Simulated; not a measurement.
ZrPbO₃

```
CELL_PARAMETERS angstrom
0.00000 2.76187 -2.83260
-4.11598 0.00000 0.00000
0.00000 3.09908 3.16228
ATOMIC_POSITIONS crystal
Zr 0.50774 0.50000 0.49226
Pb 0.95022 0.00000 0.04978
O 0.02932 0.50000 0.43817
O 0.56183 0.50000 0.97068
O 0.55789 0.00000 0.44211
```

Space group Pm; changed on purpose from its base cell (strain +0.1125 x Voigt [0, 0, 0, 1, 0, 0], atoms carried along); not relaxed (largest force 1.6 eV/Å); computed pressure about 3 GPa in this cell.

Level of theory: DFT PBEsol, scalar-relativistic, plane waves, PAW.

In a PAW calculation such maps are meaningful between the atoms, not at the nuclei.

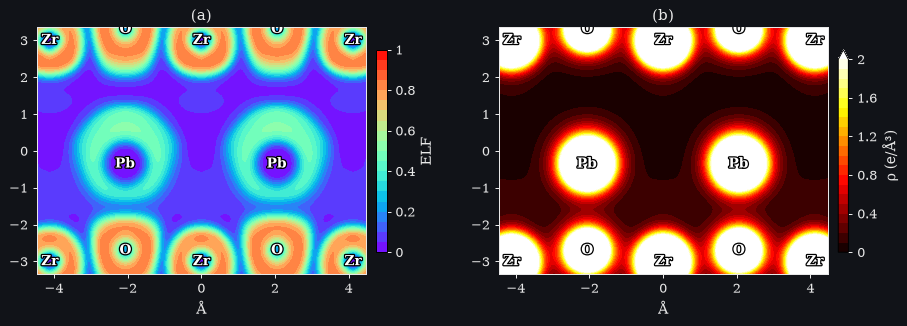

Figure 1. (a) electron localisation function; (b) valence electron density on the (101) plane of the conventional cell.

Q: Interpret the plot.

A:
- The plane passes through Zr, Pb and O nuclei.
- Pb–O (2.36 Å): ρ at the midpoint is about 0.43 e/Å³; the ELF peaks at about 0.80 in the valence shell of O, 0.6 Å from its nucleus, and drops to about 0.20 between the two atoms.
- Zr–O (2.08 Å): ρ at the midpoint is about 0.7 e/Å³; the ELF peaks at about 0.85 in the valence shell of O, 0.6 Å from its nucleus, and drops to about 0.20 between the two atoms; no shared electron pair shows on this line.
- Between the atoms the lowest density in this plane is 0.03 e/Å³.
- The features right at Zr lie inside the PAW spheres, where the map follows smoothed inner orbitals and isn't to be read closely.

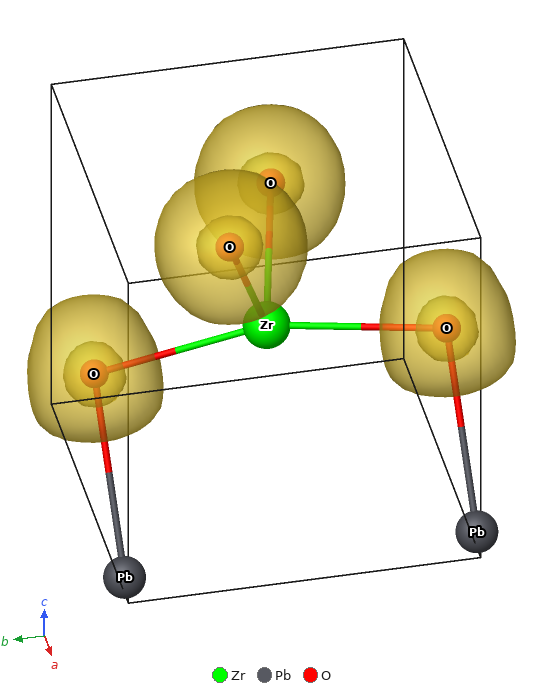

Figure 2. Isosurface of the ELF at 0.7 (yellow), seen at an oblique angle. Core shells and regions of very low density are left out. Sticks mark near contacts.

Q: Where are the electrons localised?

A: The surface consists of three regions wrapped around O (the valence shell of each), counted in one cell of 5 atoms. Any copies at cell faces, edges or corners count once. Along the contacts the grid gives the following. Zr–O (1.90 Å): the ELF peaks at about 0.80 in the valence shell of O, 0.5 Å from its nucleus, and drops to about 0.30 between the two atoms: no localised pair shows between them.

Q: Does the calculation make it a metal, or give it a gap?

A: It is gapped, with a Kohn–Sham gap of 2.3 eV on the k-point mesh, an upper bound to the gap of this method.

Timing: the PBEsol single point behind this (5 atoms in its input) needed 17 s of wall time on one thread of Arm Neoverse V2, with a peak memory of 0.4 GiB. The command was `dft run input.yaml --threads 1 --pin off --max-ram 2560MiB --backend cpu --events-out ev --progress --plain --runs-dir out`. The host was shared, and the program was a development build.
